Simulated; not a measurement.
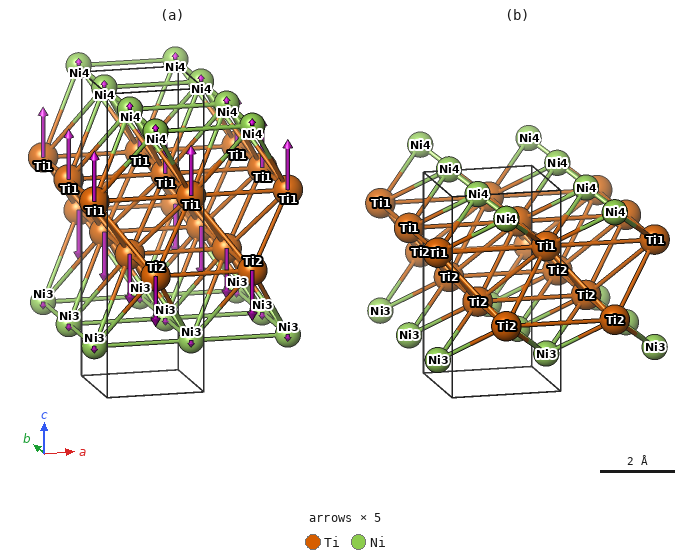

The structure of a crystal of TiNi (a generated structure, set up in P4/nmm) (coarse preliminary run) before (left) and after (right) a relaxation, at one scale. The purple arrows give the displacements (the part carried along by the change of the cell is left out), magnified 5 times.

The picture is a ball-and-stick view of the cell of the calculation, repeated 2 × 3 × 1 with one cell outlined, seen slightly off an axis.

Case: Cd → Ni on all its sites, cell and atoms relaxed.

Level of theory: DFT PBEsol, scalar-relativistic, plane waves, PAW. Set-up: plane-wave cutoff 420 eV; k-point mesh 8 × 8 × 4; occupations gaussian; smearing width 0.1 eV; collinear spin; cell and atoms relaxed; force threshold 0.05 eV/Å; at most 60 steps.

> What changed between the two?

The largest moves relative to the cell, 0.29 Å, are those of Ti1 and Ti2. Ti1 goes along +c. Largest moves by element: Ti 0.29 Å, Ni 0.04 Å. The drawn cell changes as follows: a = b 2.727 → 3.056 Å (+12.1 %), c 8.503 → 5.624 Å (−33.9 %); the volume changes by −17.0 %. Some distances before and after: Ti1–Ni3 4.454 → 2.617 Å, Ti1–Ni4 2.914 → 2.473 Å, Ni3–Ni4 2.978 → 2.583 Å, Ti1–Ti1 2.727 → 3.056 Å. New near contacts form, among them: Ti1–Ni3 (4.45 → 2.62 Å), Ti2–Ni4 (4.45 → 2.62 Å). The space group stays P4/nmm (No. 129). The energy falls by 2.444 eV per cell of the calculation in 13 accepted moves (15 points after the start). The largest force component goes from 2.3 to 0.012 eV/Å. The pressure goes from −13.12 to 0.14 GPa. At 2 points the geometry stayed and the basis and grid were re-selected for the new cell (energy shift of 21.6 meV per cell of the calculation at most each time). The program noted that the starting moments weren't kept. The run may lie on a higher electronic state than the lowest, so the end point isn't shown to be the ground-state structure. The run took 4.4 min on 1 thread of Intel(R) Xeon(R) Platinum 8488C (Sapphire Rapids), on a shared host, peak memory 0.54 GiB.
